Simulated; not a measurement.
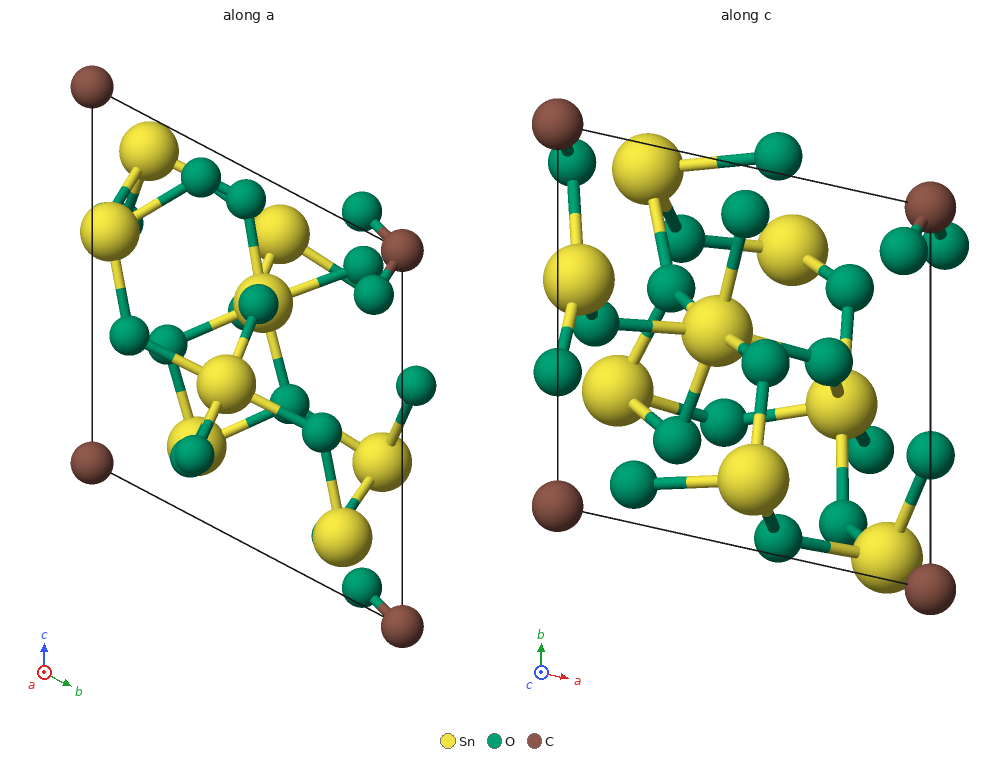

Ball-and-stick model, viewed along the a axis and along the c axis. The edges of the simulation cell are marked.

Sn8CO16, a = 6.83 Å, b = 6.83 Å, c = 8.08 Å, α = 114.99°, β = 114.99°, γ = 90.02°.

Calculation details: DFT PBE, scalar-relativistic, plane waves, PAW; a kinetic-energy cutoff of 420 eV, a 3×3×3 k-point mesh, Gaussian smearing of 0.01 eV, no spin polarisation.

### Does it come out as a metal, or with a gap?

A semiconductor at this level, with a gap of 0.46 eV on the k-mesh (the true edges may lie between mesh points, so the gap can be somewhat smaller).

The structure was taken from a structure listed in the Materials Project, repeated into a supercell with a point defect put in. The atoms were relaxed in a fixed cell with DFT PBE, scalar-relativistic, plane waves, PAW.

Cost: the PBE relaxation behind this (25 atoms in its input) took 11 min on 4 threads of Arm Neoverse V1, with a peak memory of 1.4 GiB. The host was shared, so the time is rough. The program was a development build.
